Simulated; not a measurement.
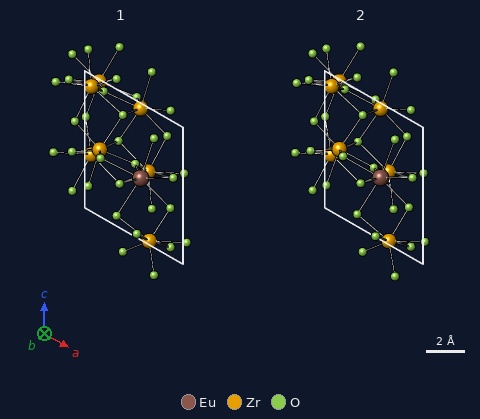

Two geometries of a defect cell of composition EuZr7O16 (cell charge −2), drawn at one scale. One is the start of a relaxation, the other its converged end. A ball-and-stick model of the cell of the calculation (origin shifted), seen along the b axis.

All numbers below come from DFT PBE+U, scalar-relativistic, plane waves, PAW. Set-up: plane-wave cutoff 420 eV; k-point mesh 2 × 2 × 2; occupations gaussian; smearing width 0.02 eV; mesh shifted by (0.5, 0.5, 0.5); U Eu 6.0 eV; collinear spin; atoms relaxed in a fixed cell; force threshold 0.03 eV/Å; at most 40 steps.

Which of the two is the end point?

Structure 1 is the relaxed one. An O atom moves most: 0.21 Å along [1 1 3]. By element the largest moves are O 0.21 Å, Zr 0.04 Å, Eu 0.03 Å. The cell stays as it was. Some distances before and after: O–Zr 2.236 → 2.362 Å, Eu–O 2.341 → 2.457 Å, Eu–O 2.325 → 2.423 Å, Eu–O 2.220 → 2.304 Å. Among the angles between lasting bonds that change: Zr–O–Zr 99.6° → 95.2°, Eu–O–Zr 141.3° → 137.0°, Zr–O–Zr 139.7° → 143.5°. After 5 accepted moves (6 points after the start) the energy has fallen by 0.447 eV per cell of the calculation. The largest force component goes from 1.5 to 0.019 eV/Å. 1 step only repeated the SCF at the same geometry. The run took 52 s on 8 threads of Arm Neoverse V2, with other jobs on the host, peak memory 1.6 GiB.

Limits of the set-up: the periodic images lie only 6.8 Å apart, so the values are limited by the cell's size; the cell is charged, on a uniform background, and energies carry no finite-size correction.
